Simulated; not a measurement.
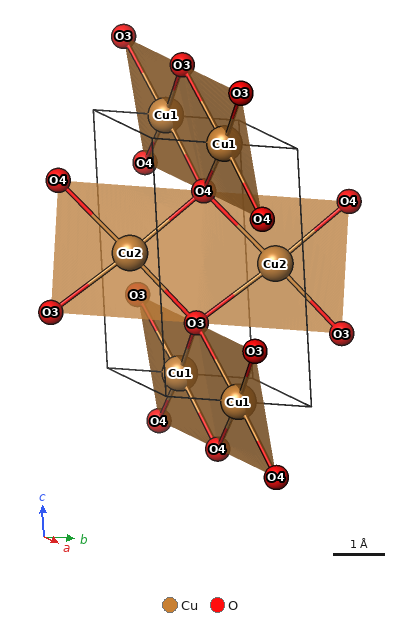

Fig. 1: The structure as given in the input (polyhedral view of the cell of the calculation, seen slightly off an axis; polyhedra are completed across the faces of the cell; atoms are numbered from 1 in the order of the input). An atom can appear more than once, as a periodic image.

**CuO: a failed or faulty run and its cure**

System: CuO (Cc, 4 atoms in the cell).
Method of the first run: DFT PBEsol, scalar-relativistic, plane waves, PAW, no spin polarisation.

The structure derives from an entry of the Crystallography Open Database. The run did not end well. Text and figures count atoms from 1; the logs count them from 0 in places.

## The input, the first run
```yaml
crystal:
  lattice:
    - [2.34465, -1.7134, 0.0]
    - [2.34465, 1.7134, 0.0]
    - [-0.86055, 0.0, 5.05944]
  atoms:
    - { symbol: Cu, position: [0.0032, 0.4968, 0.0] }
    - { symbol: Cu, position: [0.4968, 0.0032, 0.5] }
    - { symbol: O, position: [0.5714, 0.4056, 0.2537] }
    - { symbol: O, position: [0.4056, 0.5714, 0.7537] }
basis:
  ecutwfc: 420
kpoints:
  mp_grid: { grid: [16, 16, 8] }
hamiltonian:
  xc: pbesol
scf:
  occupations: { method: gaussian, width: 0.1 }
  max_iter: 1
output:
  forces: true
  stress: true
  eigenvalues: true
```

Launched with:
```bash
dft run input.yaml --threads 1 --pin off --max-ram 2560MiB --backend cpu --events-out ev --progress --plain --runs-dir out
```

Hardware: 1 thread of Intel Xeon (Sapphire Rapids), 192 GiB of memory available, shared host.

## Output, shortened to warnings, some set-up lines, iterations and results (the first run)
```
Error: did not converge after 1 iterations: dr2 = 9.77e-2 (threshold 1.00e-7), under the density mixer `msr1`, which `scf.mixing.algorithm: auto` chose by the deck's other keys (type `scf.mixing.algorithm: msr1` to keep it); raise `scf.max_iter`, which need not help a stalled SCF, or adjust the mixing (`scf.mixing`) or, under a smearing, its width (`scf.occupations.width`, in either direction: …
Basis set: ecut = 420 eV, 789 PW (Γ), exchange–correlation on 40×40×72 points (8 copies of the dense FFT grid, shifted against one another)
Symmetry: 2 space group operations
k-points: 554 of 2048 (time reversal used)
Initial density: superposition of atomic densities (neutral atoms: chi_scale 0, normalization atom), corrected by the library's trained network
[...]
SCF iter   1: F=—  HF=-14296.394919 eV  |F-HF|=—  |Δ(HF+E_count)|=         —  Δρ=1.92e-2  dr2=9.77e-2  ethr=1.77e-3  ⟨swp⟩=4.0  Hψ=141583  notcnv=0
preconditioner: auto → Kerker (q_TF=auto, 2.824 Å⁻¹)  [metal: Δε(μ)=0.004 eV  Ē_g=11.088 eV  σ=0.100 eV  W_gap=0.02  n_scr=20 (ndim 8)  ℏωp=34.0 eV  f_vac=0.000  D(μ)=2.18/eV (n_scr^D=20)]
[...]
```

**What should be changed in this input?**

The run did not converge: “did not converge after 1 iterations: dr2 = 9.77e-2 (threshold 1.00e-7), under the density mixer `msr1`, which `scf.mixing.algorithm: auto` chose by the deck's other keys (type `scf.mixing.algorithm: msr1` to keep it) …” Its last values aren't those of a finished run.

A run of the same system that converges differs from this input as follows (lines with − go, lines with + come):
```diff
-  max_iter: 1
+  algorithm: direct_min
```

## Output, shortened to warnings, some set-up lines, iterations and results (the second run)
```
Basis set: ecut = 420 eV, 789 PW (Γ), exchange–correlation on 40×40×72 points (8 copies of the dense FFT grid, shifted against one another)
Symmetry: 2 space group operations
k-points: 554 of 2048 (time reversal used)
Initial density: superposition of atomic densities (neutral atoms: chi_scale 0, normalization atom), corrected by the library's trained network
[...]
SCF iter   1: F=—  HF=-14296.394660 eV  |F-HF|=—  |Δ(HF+E_count)|=         —  Δρ=1.93e-2  dr2=9.79e-2  ethr=1.77e-3  ⟨swp⟩=7.3  Hψ=69777  notcnv=1
SCF iter   2: F=—  HF=-14296.384256 eV  |F-HF|=—  |Δ(HF+E_count)|=   1.04e-2  Δρ=1.48e-2  dr2=4.57e-2  ethr=1.96e-4  ⟨swp⟩=3.9  Hψ=47701  notcnv=0  defer=2
SCF iter   3: F=—  HF=-14296.363734 eV  |F-HF|=—  |Δ(HF+E_count)|=   2.05e-2  Δρ=2.44e-4  dr2=1.66e-5  ethr=2.91e-8  ⟨swp⟩=4.0  Hψ=89725  notcnv=0
SCF iter   4: F=—  HF=-14296.363727 eV  |F-HF|=—  |Δ(HF+E_count)|=   7.19e-6  Δρ=2.03e-5  dr2=1.62e-7  ethr=2.91e-8  ⟨swp⟩=3.0  Hψ=33701  notcnv=0
SCF iter   5: F=-14296.363727 eV  HF=-14296.363727 eV  |F-HF|=3.10e-9  |Δ(HF+E_count)|=   5.81e-8  Δρ=2.90e-6  dr2=1.77e-9  ethr=3.24e-10  ⟨swp⟩=3.1  Hψ=36156  notcnv=0
SCF 1 converged in 5 iterations: F = -14296.363727 eV  dr2 = 1.77e-9
  Residual-converged pass: ⟨swp⟩=3.1  Hψ=44207  notcnv=0  max |occ|·‖R‖ = 6.7e-6 eV (tolerance 6.7e-6 eV)  dr2=1.98e-9  dr2_onsite=2.23e-9  max |Δocc| = 8.9e-10
SCF converged after 5 iterations
Stability not checked: this state was not tested for a lower state beside it, because a direct minimisation reached the state, and no test of it is asked (direct_minimisation; see scf.lower_state_search)
Free energy (F): -14296.363727 eV
Harris-Foulkes:  -14296.363727 eV  (|F-HF|=3.10e-9)
Internal energy: -14296.352447 eV  (E = F + TS)
E sigma→0 (E₀):  -14296.358087 eV
Entropy (-TS):   -0.011279 eV (-2.820 meV/atom)
Fermi energy:    12.026288 eV
--- Per-component energies (eV) ---
  E_band       = -861.429250
  E_kinetic    = 941.352288
  E_local      = -9671.234338  (includes V_loc(G=0)·N_el)
  E_nonlocal   = 883.190864
  E_hartree    = 4182.400626
  E_xc         = -320.482462
  E_vxc        = -413.494924  (∫ρ·V_xc dr)
  E_paw        = -3555.232024  (= ΣΔE_a)
  E_vpaw       = -966.051664  (= ΣTr[D̂ρ^β])
  E_aug_tail   = 0.005397  (compensation charges beyond the density's cutoff)
  E_ewald      = -6756.835779
  E_core_change = 0.482980  (= ΣΔE_core)
  E_smearing   = -0.011279  (= −TS)
  E_closure    = 0.000000  (closes the sum)
  Σ components = -14296.363727   (vs F -14296.363727, Δ=0.00e0)
--- Forces (eV/Å), atoms counted from 1 ---
  atom   1  Cu    -0.59523534     0.32025951     0.22684963
  atom   2  Cu    -0.59523534    -0.32025951     0.22684963
  atom   3  O      0.59523451     0.41013277    -0.22684910
  atom   4  O      0.59523451    -0.41013277    -0.22684910
  max |Σ_I F_I| component: 1.66e-6 eV/Å
--- Stress (GPa, compression-positive) ---
       -3.235780      -0.000000      -1.038725
       -0.000000      -0.438272       0.000000
       -1.038732       0.000000      -4.441474
  P = ⅓ Tr σ = -2.7052 GPa (-27.052 kbar)
```

## The two runs side by side

| quantity | the first run | the second run |
| --- | --- | --- |
| outcome | not converged | converged |
| free energy per atom (eV) | – | −3574.0909 |
| gap on the mesh (eV) | – | 0.00 |
| pressure (GPa) | – | −2.71 |
| volume per atom (Å³) | – | 10.16 |
| largest force (eV/Å) | – | 0.758 |
| irreducible k-points | – | 554 |
| plane waves at Γ | – | 789 |
| wall time (shared host) | 27 s | 2.5 min |

Notes on the second run: The run has no spin polarisation, so a magnetic state may lie lower.
